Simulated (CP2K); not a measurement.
# A series of single points on BN

System: BN (R3m, 2 atoms in the cell).
Method: Kohn-Sham DFT of a periodic cell, PBEsol, GTH-PBE with UZH-TZVP basis, no spin polarisation (CP2K 2026.2).

The 6 runs differ only in the geometry, by an even scaling of the cell at fixed fractional positions. The structure derives from a Materials Project entry.

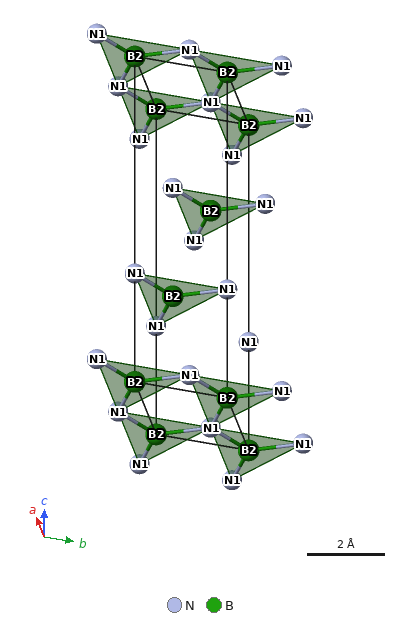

Figure 1. The structure of run 4 (polyhedral view of the cell 3 times as large as that of the calculation, set on its symmetry axes, seen at an oblique angle; polyhedra are completed across the faces of the cell; atoms are numbered from 1 in the order of the input).

**Input of run 4**
```
&GLOBAL
  PROJECT bn_eos
  RUN_TYPE ENERGY_FORCE
  PRINT_LEVEL LOW
&END GLOBAL
&FORCE_EVAL
  METHOD QS
  STRESS_TENSOR ANALYTICAL
  &DFT
    BASIS_SET_FILE_NAME BASIS_MOLOPT_UZH
    POTENTIAL_FILE_NAME POTENTIAL_UZH
    WFN_RESTART_FILE_NAME previous-RESTART.kp
    &MGRID
      CUTOFF 450
      REL_CUTOFF 60
      NGRIDS 5
    &END MGRID
    &QS
      METHOD GPW
      EPS_DEFAULT 1.0E-10
    &END QS
    &KPOINTS
      SCHEME MONKHORST-PACK 12 12 12
      GAMMA_CENTERED T
      SYMMETRY T
      SYMMETRY_BACKEND SPGLIB
    &END KPOINTS
    &SCF
      SCF_GUESS RESTART
      EPS_SCF 1.0E-6
      MAX_SCF 100
      ADDED_MOS 10
      CHOLESKY OFF
      EPS_EIGVAL 1.0E-7
      &DIAGONALIZATION ON
        ALGORITHM STANDARD
      &END DIAGONALIZATION
      &MIXING ON
        METHOD BROYDEN_MIXING
        ALPHA 0.4
        BETA 1.5
        NBUFFER 8
      &END MIXING
      &SMEAR ON
        METHOD FERMI_DIRAC
        ELECTRONIC_TEMPERATURE 580.23
      &END SMEAR
    &END SCF
    &XC
      &XC_FUNCTIONAL
        &GGA_X_PBE_SOL
        &END GGA_X_PBE_SOL
        &GGA_C_PBE_SOL
        &END GGA_C_PBE_SOL
      &END XC_FUNCTIONAL
    &END XC
    &PRINT
      &KPOINTS ON
      &END KPOINTS
      &MULLIKEN ON
      &END MULLIKEN
      &MO ON
        ENERGIES T
        OCCUPATION_NUMBERS T
        &EACH
          QS_SCF 0
        &END EACH
        ADD_LAST NUMERIC
      &END MO
    &END PRINT
  &END DFT
  &SUBSYS
    &CELL
      A 3.6936004732 0.0000000000 0.0000000000
      B 2.8347596144 2.3678729663 0.0000000000
      C 2.8347596144 1.0281832753 2.1329935624
      PERIODIC XYZ
    &END CELL
    &COORD
      SCALED
      N   0.6672382000 0.6672382000 0.6672382000
      B   0.0003288000 0.0003288000 0.0003288000
    &END COORD
    &KIND N
      BASIS_SET TZVP-MOLOPT-PBE-GTH-q5
      POTENTIAL GTH-PBE-q5
    &END KIND
    &KIND B
      BASIS_SET TZVP-MOLOPT-PBE-GTH-q3
      POTENTIAL GTH-PBE-q3
    &END KIND
    &PRINT
      &ATOMIC_COORDINATES ON
      &END ATOMIC_COORDINATES
      &CELL ON
      &END CELL
    &END PRINT
  &END SUBSYS
  &PRINT
    &FORCES ON
    &END FORCES
    &STRESS_TENSOR ON
    &END STRESS_TENSOR
  &END PRINT
&END FORCE_EVAL
```

Command:
```bash
OMP_NUM_THREADS=1 cp2k.psmp -i bn_eos.inp -o bn_eos.out
```

Lattice vectors (Å) and fractional positions of run 4:
```
   3.693600    0.000000    0.000000
   2.834760    2.367873    0.000000
   2.834760    1.028183    2.132994
N   0.667238  0.667238  0.667238
B   0.000329  0.000329  0.000329
```

Run 3 differs from it as follows:
```diff
-      A 3.6936004732 0.0000000000 0.0000000000
-      B 2.8347596144 2.3678729663 0.0000000000
-      C 2.8347596144 1.0281832753 2.1329935624
+      A 3.6446728516 0.0000000000 0.0000000000
+      B 2.7972087080 2.3365067172 0.0000000000
+      C 2.7972087080 1.0145633501 2.1047386651
```

**Results, with one run withheld**

```tsv
run	volume per atom (Å³)	free energy per atom, from the lowest run given (meV)	pressure (GPa)	gap on the mesh (eV)
1	8.596	36.99	19.45	4.23
2	8.779	18.38	13.36	4.21
3	8.962	?	?	?
4	9.328	0.00	−1.94	4.14
5	9.510	4.67	−6.18	4.12
6	9.693	13.98	−10.07	4.10
```

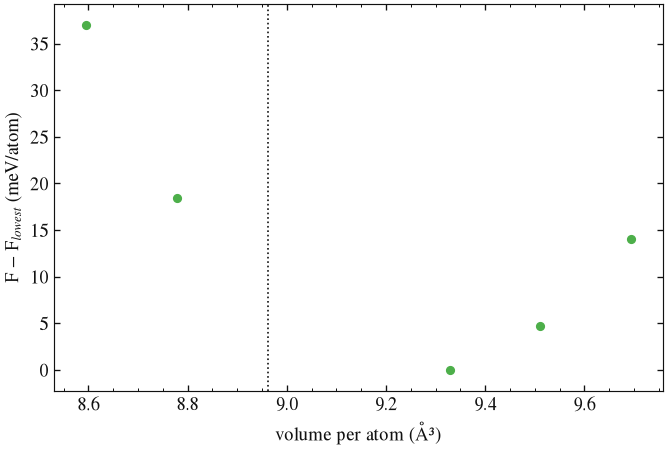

Figure 2. Free energy per atom of the runs given; the dotted line marks run 3.

What should run 3 give?

A cubic polynomial in V^(−2/3) (the Birch–Murnaghan form), fitted to the 5 runs given, misses them by at most 0.01 meV per atom. With x = V^(−2/3) − 0.22834 Å⁻², it reads F = 0.11052 + 822.08 x + 2.9282e+05 x² − 4.0215e+05 x³ (meV per atom). At run 3 it gives 6.37 meV per atom, and the run itself gives 6.36. The slope of the fit gives a pressure −dF/dV of 7.79 GPa there, and the run prints 7.79 GPa. The fit has its minimum at 9.250 Å³ per atom, where V d²F/dV² gives 234 GPa. Cell shape and fractional positions are held, so this is the stiffness under even scaling; the relaxed bulk modulus wasn't computed and can be far lower in a crystal of layers, chains or molecules like this one. The gap on the mesh goes, without turning, from 4.23 eV in run 1 to 4.10 eV in run 6; run 3 has 4.19 eV. These are gaps of this functional on this mesh, which can miss the band edges; they aren't the measured gap.

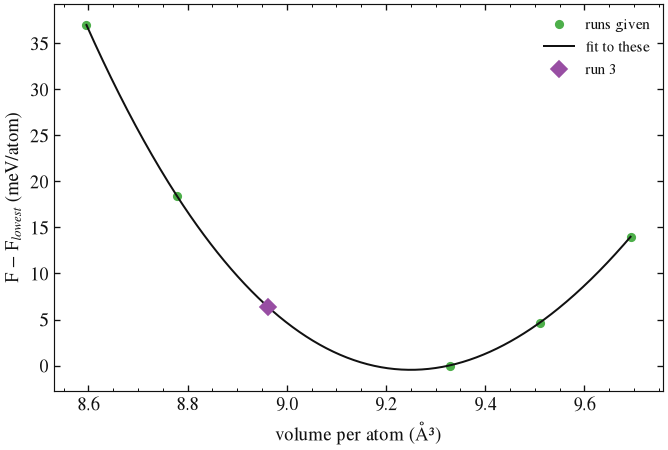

Figure 3. The fit and the withheld run.

**Some lines of the output (run 3)**
```
[...]
 MO| Band gap:            0.406991 a.u.         11.074795 eV
 MO| Band gap:            0.406709 a.u.         11.067112 eV
 MO| Band gap:            0.418601 a.u.         11.390707 eV
 MO| Band gap:            0.418032 a.u.         11.375237 eV
 MO| Band gap:            0.357757 a.u.          9.735064 eV
 MO| Band gap:            0.245700 a.u.          6.685826 eV
 MO| Band gap:            0.201683 a.u.          5.488083 eV
 MO| Band gap:            0.272976 a.u.          7.428042 eV
 MO| Band gap:            0.388609 a.u.         10.574591 eV
 MO| Band gap:            0.432482 a.u.         11.768447 eV
 MO| Band gap:            0.439640 a.u.         11.963215 eV
 MO| Band gap:            0.423612 a.u.         11.527075 eV
 MO| Band gap:            0.394920 a.u.         10.746318 eV
 MO| Band gap:            0.406031 a.u.         11.048668 eV
```

Cost: 6 timed runs behind this (PBEsol single point; inputs of 2 atoms) needed 43 to 51 s of wall time each (median 45 s), on one thread of Arm Neoverse V2. The hosts were shared, so the times are rough.
